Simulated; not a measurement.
# YAs: what the fields show

```yaml
crystal:
  lattice:
    - [5.82517, 0.00000, 0.00000]
    - [0.00000, 5.82517, 0.00000]
    - [0.00000, 0.00000, 5.82517]
  atoms:
    - { symbol: Y, position: [0.00000, 0.00000, 0.00000] }
    - { symbol: Y, position: [0.50000, 0.50000, 0.00000] }
    - { symbol: Y, position: [0.50000, 0.00000, 0.50000] }
    - { symbol: Y, position: [0.00000, 0.50000, 0.50000] }
    - { symbol: As, position: [0.50000, 0.00000, 0.00000] }
    - { symbol: As, position: [0.00000, 0.50000, 0.00000] }
    - { symbol: As, position: [0.00000, 0.00000, 0.50000] }
    - { symbol: As, position: [0.50000, 0.50000, 0.50000] }
```

Space group Fm-3m.

Theory: DFT PBE, scalar-relativistic, plane waves, PAW.

The density is the valence pseudo-density of a PAW calculation; it isn't the true density close to the nuclei.

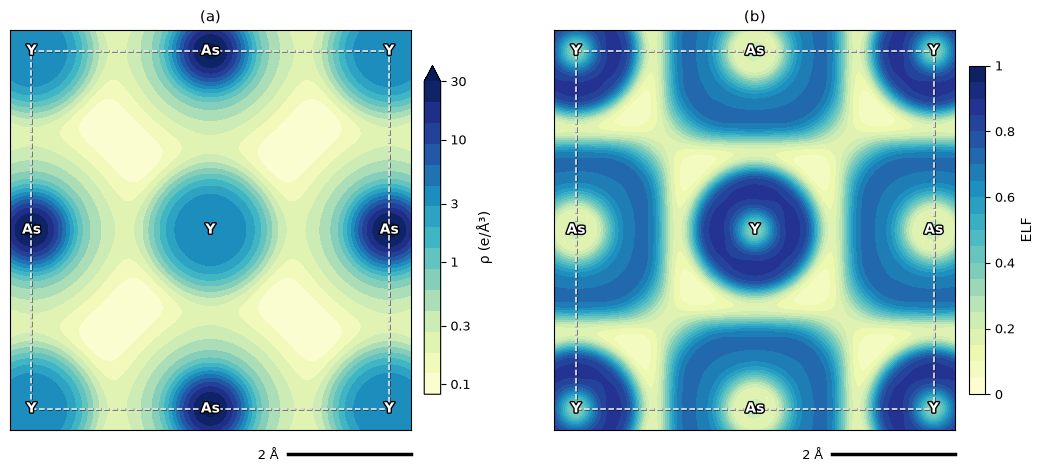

Figure 1. (a) valence charge density (pseudo); (b) ELF on the (100) plane of the conventional cell.

### Read the bonding off the picture.

- The plane passes through Y and As nuclei.
- Y–As (2.91 Å): ρ is about 0.24 e/Å³ halfway; the ELF is about 0.35 at the midpoint.
- Between the atoms the lowest density in this plane is 0.08 e/Å³.
- The features right at Y lie inside the PAW spheres, where the map follows smoothed inner orbitals and isn't to be read closely.

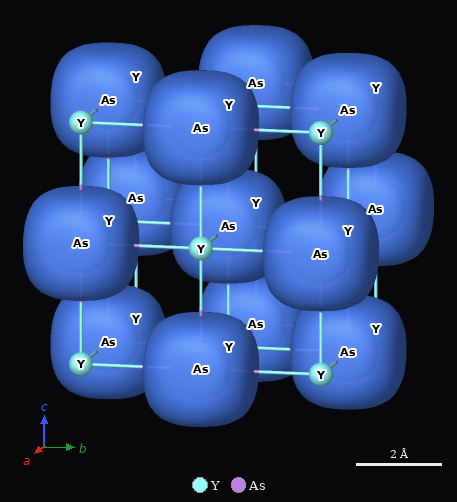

Figure 2. Isosurface of the ELF at 0.6 (blue), seen slightly off an axis. Only the valence region is drawn (cores and ρ < 0.01 e/Å³ removed). Sticks mark near contacts.

### Where are the electrons localised?

The ELF exceeds this value in four regions wrapped around As (the valence shell of each), counted in one cell of 8 atoms. Any copies at cell faces, edges or corners count once.

### Metal or insulator at this level of theory?

It is gapless in this calculation (a metal or semimetal).

Time and hardware: the PBE cell relaxation behind this (2 atoms in its input) needed 17 s (wall time) on one thread of Intel Xeon Platinum 8488C (Sapphire Rapids), with a peak memory of 0.46 GiB. Command: `dft run input.yaml --threads 1 --pin off --max-ram 2560MiB --backend cpu --events-out ev --progress --plain --runs-dir out`. The host was shared, and the program was a development build.
